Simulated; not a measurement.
**Single-point calculation, with input and output: GaN (part 2 of 2)**

The same run, continued: GaN (slab, 10 atoms in the cell); DFT PBEsol, scalar-relativistic, plane waves, PAW, no spin polarisation; cutoff 420 eV, 9×9×1 k-mesh, Gaussian smearing of 0.05 eV. The structure derives from a Materials Project entry. It belongs to a series of runs on one base structure; here: (1 1 1) slab cut from the bulk.

Geometry of the input (Å; fractional positions):
```
3.1807  0.0000  0.0000
-1.5904  2.7546  0.0000
0.0000  0.0000  26.0375
N  0.0000  0.0000  0.2880
Ga 0.3333  0.6667  0.3130
N  0.3333  0.6667  0.3878
Ga 0.6667  0.3333  0.4127
N  0.6667  0.3333  0.4875
Ga 0.0000  0.0000  0.5125
N  0.0000  0.0000  0.5873
Ga 0.3333  0.6667  0.6122
N  0.3333  0.6667  0.6870
Ga 0.6667  0.3333  0.7120
```

```
WARN: The output density's exchange-correlation potential varies sharply where the density is thin. Do not read a vacuum level from v_tot or v_xc, or from such a field of the output density. On a cell that repeats whose density bears no net charge and no dipole along the vacuum's axis use v_es (v_loc + v_h of the components); under efield.dipole_correction with no amplitude use v_es + v_field, which holds any external_charges[].barrier, or the levels of the report's work_function block, which leave it out; under a non-zero efield.amplitude the vacuum is tilted and has no level; on a cell that repeats and bears such a dipole with no correction it is tilted too, and efield.dipole_correction with no amplitude gives each side of its ramp a level where efield: is served; in a cell that repeats whose density bears a net charge (total_charge, or a fill off its count) it is curved and has none; of a slab under crystal.periodic whose density bears no net charge use v_es, which has a level on each side, short of where the two are joined; of another it falls or rises all the way out and has none; of a slab beside external_charges read slab_vacuum_level instead, which it has where they leave it neutral. The grid or the basis barely resolves most such structure, and the values can differ between equally converged runs; as a rule a tighter scf.convergence.dr2_threshold does not remove it. Where the density itself ripples (under the LDA too) a higher basis.ecutwfc lessens it. The files hold the spikes' plane waves up to the density's cutoff. Files: v_tot_of_output_density and the like, and their columns of v_z.tsv (output.write_potential); v_xc_of_output_density and the like, and their columns of v_comp_z.tsv (output.write_potential_components). Measured: with its Gaussian average of σ = 0.25 Å subtracted twice, the exchange-correlation potential is over 0.1 eV at 77 of the grid points where the equally averaged density (valence and model cores) is under 1e-3 e/Å³, and 0.349 eV at the most among them, at an averaged density of 5.1e-7 e/Å³. The input density's (outcome.potential() and, of a run that writes arrays, v_tot and v_xc) is over 0.1 eV, so measured, at 490 points of its own thin density, 0.244 eV at the most. See output.write_potential in the manual, Limitations
SCF converged after 20 iterations
Free energy (F): -20610.468402 eV
Harris-Foulkes:  -20610.468402 eV  (|F-HF|=3.02e-8)
Internal energy: -20610.448190 eV  (E = F + TS)
E sigma→0 (E₀):  -20610.458296 eV
Entropy (-TS):   -0.020212 eV (-2.021 meV/atom)
Fermi energy:    2.294435 eV
Dipole field:    D = 0.125001 V/Å  (p = 0.157593 e·Å, saw-weighted, corrected)
Work function:   Φ+ = 4.3299 eV   Φ− = 7.5846 eV
Levels:          The Fermi level and band energies are counted from a zero that moves with the ramp; work functions are not
--- Per-component energies (eV) ---
  E_band       = -772.692506
  E_kinetic    = 1227.270653
  E_local      = -103245.864034  (includes V_loc(G=0)·N_el)
  E_nonlocal   = 2375.904327
  E_hartree    = 50858.419800
  E_xc         = -635.719688
  E_vxc        = -665.447924  (∫ρ·V_xc dr)
  E_paw        = -10376.137611  (= ΣΔE_a)
  E_vpaw       = -2179.731357  (= ΣTr[D̂ρ^β])
  E_aug_tail   = 0.000369  (compensation charges beyond the density's cutoff)
  E_efield     = 0.009850  (sawtooth field / dipole correction)
  E_vefield    = -1.603477  (∫n·V_field dr)
  E_ewald      = 39181.212761
  E_core_change = 4.455383  (= ΣΔE_core)
  E_smearing   = -0.020212  (= −TS)
  E_closure    = 0.000000  (closes the sum)
  Σ components = -20610.468402   (vs F -20610.468402, Δ=0.00e0)
--- Forces (eV/Å), atoms counted from 1 ---
  atom   1  N      0.00000000     0.00000000     1.49809997
  atom   2  Ga    -0.00000000    -0.00000000    -2.05698485
  atom   3  N      0.00000000     0.00000000     0.91450901
  atom   4  Ga    -0.00000000    -0.00000000    -0.66287384
  atom   5  N      0.00000000     0.00000000     0.60015254
  atom   6  Ga    -0.00000000    -0.00000000    -0.59461946
  atom   7  N      0.00000000     0.00000000     0.51315700
  atom   8  Ga    -0.00000000    -0.00000000    -0.76819928
  atom   9  N      0.00000000     0.00000000     0.43863595
  atom  10  Ga    -0.00000000    -0.00000000     0.11810175
  max |Σ_I F_I| component: 2.12e-5 eV/Å
--- Stress (GPa, compression-positive) ---
       -0.937642      -0.000000       0.000000
       -0.000000      -0.937642      -0.000000
        0.000000      -0.000000       1.338457
  P = ⅓ Tr σ = -0.1789 GPa (-1.789 kbar)
--- Band table (eV; the first three rows and the last of 12) ---
  k-point 0: bands = ["-15.3315", "-14.7025", "-14.1252", "-13.4778", "-13.3743", "-13.3743", "-13.2382", "-13.1759", "-13.1759", "-12.8005", "-12.8005", "-12.5560", "-12.5560", "-12.4081", "-12.2116", "-12.2116", "-12.0571", "-11.9614", "-11.9614", "-11.7418", "-11.6340", "-11.6340", "-11.3818", "-11.3818", "-11.0469", "-10.7123", "-10.7123", "-10.4483", "-10.4483", "-9.7687", "-5.8354", "-4.2014", "-2.4665", "-0.6116", "-0.4188", "-0.4188", "0.2327", "0.2327", "0.8154", "0.8154", "1.2538", "1.4456", "1.4456", "2.1126", "2.7263", "2.7263", "3.8383", "4.7198", "5.1420", "5.8521", "6.5845", "7.0883", "8.3554", "9.4174", "9.7647"]
  k-point 1: bands = ["-15.2410", "-14.6265", "-14.0491", "-13.4093", "-13.3766", "-13.3577", "-13.2148", "-13.1716", "-13.1521", "-12.7814", "-12.7796", "-12.5840", "-12.5555", "-12.3424", "-12.1904", "-12.1860", "-11.9961", "-11.9834", "-11.9611", "-11.6856", "-11.6126", "-11.5979", "-11.4028", "-11.3818", "-10.9670", "-10.6901", "-10.6867", "-10.4654", "-10.4490", "-9.6780", "-5.6774", "-4.1016", "-2.4997", "-1.2860", "-0.8807", "-0.6370", "-0.2717", "0.0048", "0.0402", "0.6161", "0.6294", "1.2754", "1.6879", "1.9295", "2.2018", "2.5545", "4.3647", "5.2642", "5.7645", "6.4801", "6.8122", "7.6756", "8.4574", "9.0914", "9.6101"]
  k-point 2: bands = ["-15.0389", "-14.4521", "-13.8739", "-13.3586", "-13.3240", "-13.2522", "-13.2196", "-13.1511", "-13.0268", "-12.7311", "-12.6919", "-12.6007", "-12.5487", "-12.2350", "-12.1407", "-12.0691", "-11.9816", "-11.9554", "-11.8683", "-11.6050", "-11.5621", "-11.4619", "-11.3768", "-11.3678", "-10.7989", "-10.6367", "-10.5396", "-10.4833", "-10.4468", "-9.4153", "-5.2783", "-4.0358", "-3.1960", "-2.3917", "-2.1401", "-1.3608", "-1.1381", "-1.0272", "-0.4154", "-0.1238", "0.1919", "0.6614", "0.8686", "2.0050", "2.1452", "2.2300", "5.1090", "5.9358", "6.5381", "7.0816", "7.3698", "8.2224", "8.4401", "8.6623", "9.0204"]
  k-point 11: bands = ["-14.7470", "-14.1723", "-13.5923", "-13.3415", "-13.2491", "-13.2128", "-13.1301", "-12.9960", "-12.7826", "-12.7310", "-12.6146", "-12.5623", "-12.1803", "-12.1364", "-12.0216", "-11.9738", "-11.7301", "-11.5972", "-11.5552", "-11.4413", "-11.3959", "-11.1604", "-10.7503", "-10.6137", "-10.6131", "-10.5089", "-10.4727", "-10.0323", "-9.3809", "-8.3599", "-5.6795", "-5.2942", "-4.7793", "-4.1509", "-3.9363", "-3.2521", "-3.1456", "-2.6556", "-2.3069", "-1.7767", "-1.2600", "-1.1523", "-0.3225", "0.1370", "2.2645", "3.1305", "6.2378", "6.8230", "7.0360", "7.6313", "7.9665", "8.4776", "8.8289", "9.5245", "9.5270"]
```

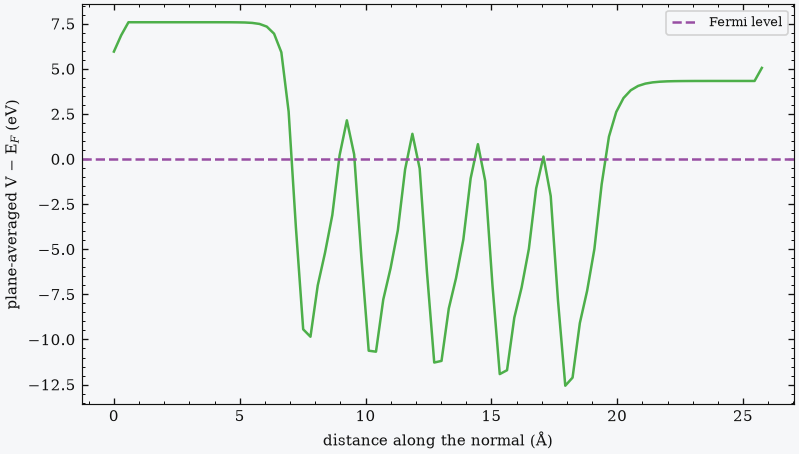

Figure 1. Plane average of the electrostatic potential energy of an electron across the cell, from the Fermi level. The vacuum level lies 4.33 eV above the Fermi level on the upper side and 7.58 eV on the lower.

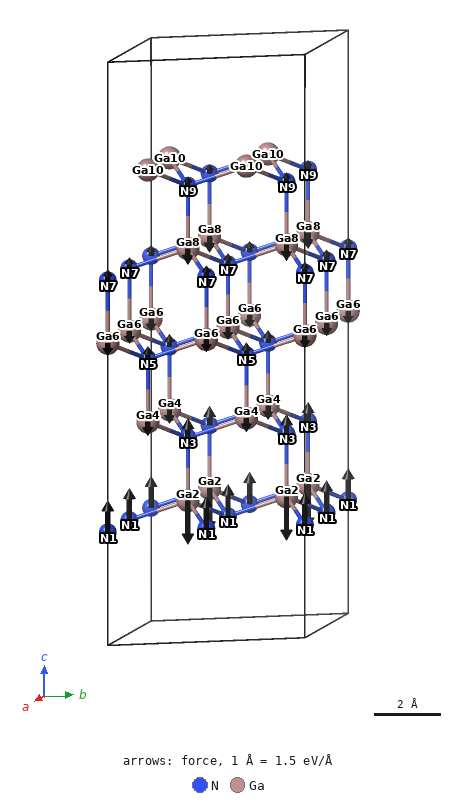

Figure 2. Forces on the atoms as black arrows (ball-and-stick view of the 2 × 2 repeat of the cell, with the vacuum cut short, seen slightly off an axis; atoms are numbered from 1 in the order of the input); the smallest are left out. The largest act on Ga2 (2.06 eV/Å); N1 (1.50 eV/Å); N3 (0.91 eV/Å); Ga8 (0.77 eV/Å), among others. The geometry is not a stationary point of this energy.

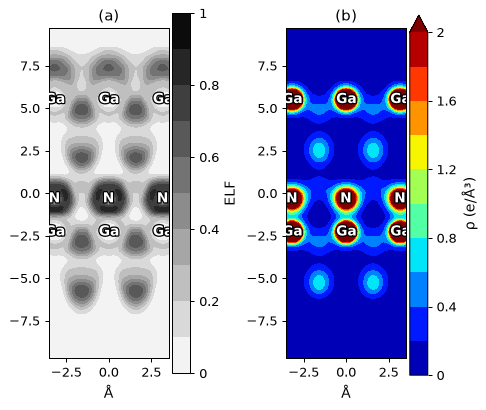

Figure 3. (a) electron localisation function; (b) valence charge density (pseudo) on the (100) plane of the calculation cell, a cut from vacuum to vacuum. Atoms in the plane: Ga and N. Ga–N (1.95 Å): ρ at the midpoint is about 0.77 e/Å³; the ELF is about 0.45 at the midpoint. The density dies away to nearly zero in the vacuum. In a PAW calculation such maps are meaningful between the atoms, not at the nuclei.

**Summary**

| quantity | value |
| --- | --- |
| outcome | converged |
| electrons treated | 90 |
| free energy | −20610.4684 eV |
| work function, top face | 4.33 eV |
| work function, bottom face | 7.58 eV |
| Fermi energy | 2.294 eV |
| gap on the k-point mesh | none (metallic) |
| work function (upper face) | 4.33 eV |
| largest force (length of the vector) | 2.057 eV/Å |
| wall time | 71 s |
| peak memory | 0.48 GiB |

**Notes**

Warnings of the run: the exchange-correlation potential is rough where the density is thin.

Hardware used: one thread of Intel Xeon at 2.5 GHz (Skylake/Cascade Lake). The host was shared, and the program was a development build.
